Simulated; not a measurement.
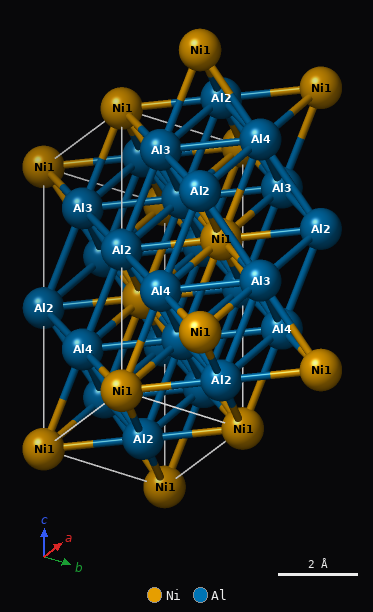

This is a symmetric starting cell of Al$_{3}$Ni (made from another compound by putting Ni in place of Ti). The picture is a ball-and-stick view of the conventional cell (2 times the calculation's cell), repeated 2 × 1 × 1 with one cell outlined, seen from a free direction. Lengths and directions refer to the drawn axes.

All numbers below come from DFT PBE, scalar-relativistic, plane waves, PAW. (plane-wave cutoff 420 eV; k-point mesh 16 × 16 × 16; occupations gaussian; smearing width 0.1 eV; no spin polarisation)

The variant: The cell is strained by −6.0 % along c and +3.0 % across it (volume −0.2 %), the atoms keeping their fractional coordinates. No relaxation follows. The starting cell wasn't computed here and needn't be at equilibrium, so pressure and forces aren't due to the change alone.

Question: What is the effect?

Answer: The pressure is 4.3 GPa (not all of it need come from the change, since the unchanged cell can be under pressure at this level too). The principal stresses (compression positive) are 3.0 GPa along c and 5.0 GPa across it. All forces vanish by symmetry. Among the bonded contacts that change: Al–Al 2.591 → 2.669 Å, Al–Ni 2.591 → 2.669 Å, Al–Al 2.751 → 2.699 Å, Al–Ni 2.751 → 2.699 Å. The space group stays I4/mmm (No. 139).

Drawn alike, the variant:

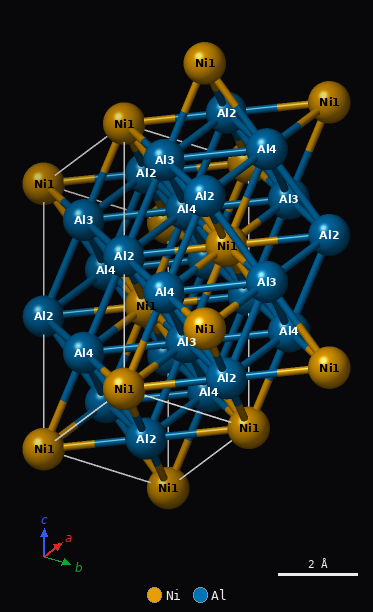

Timing: the PBE single point behind this (4 atoms in its input) took 39 s of wall time on one thread (processor not recorded). The command was `dft run input.yaml --threads 1 --pin off --max-ram 1331MiB --backend cpu --events-out ev --progress --plain --runs-dir out`. The program was a development build.
